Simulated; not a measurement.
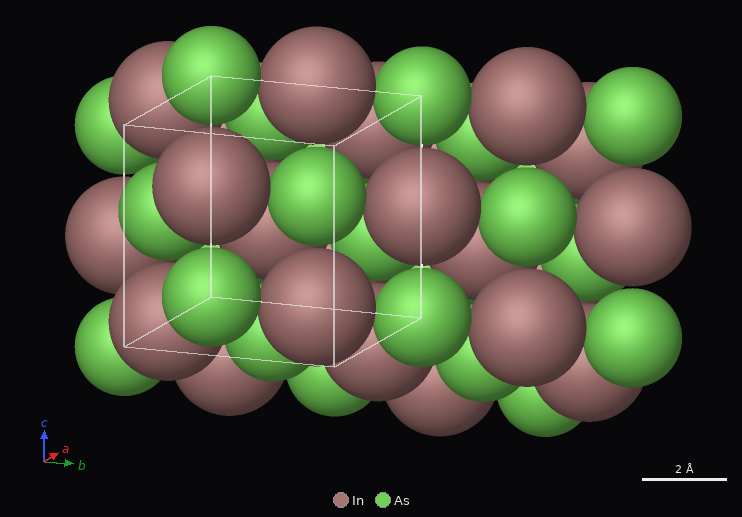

A space-filling rendering, viewed from a general direction. The solid box is one conventional unit cell, and 1×2×1 cells are shown.

InAs, space group Fm-3m (No. 225), a = 5.46 Å, b = 5.46 Å, c = 5.46 Å, α = 90.00°, β = 90.00°, γ = 90.00°.

The numbers come from DFT PBE, scalar-relativistic, plane waves, PAW, using wavefunction cutoff 420 eV, k-points about 0.11 Å⁻¹ apart, Gaussian smearing of 0.15 eV, no spin polarisation.

**How large a gap does the method give, if there is one?**

No gap: in this calculation bands cross the Fermi level.

**What is the pressure at this volume?**

The computed pressure is 13.6 GPa (compressed: it would expand).

The initial geometry was a structure listed in the Materials Project. The cell was then strained or its atoms displaced on purpose. It went into a calculation with the program.

At this level of theory the cell isn't at rest (compressed, at 14 GPa), so its distances can differ from those at equilibrium, the more so the softer the solid.

Timing: the PBE single point behind this (2 atoms in its input) needed 6.3 s of wall time on one thread (processor not recorded). The program was a development build.
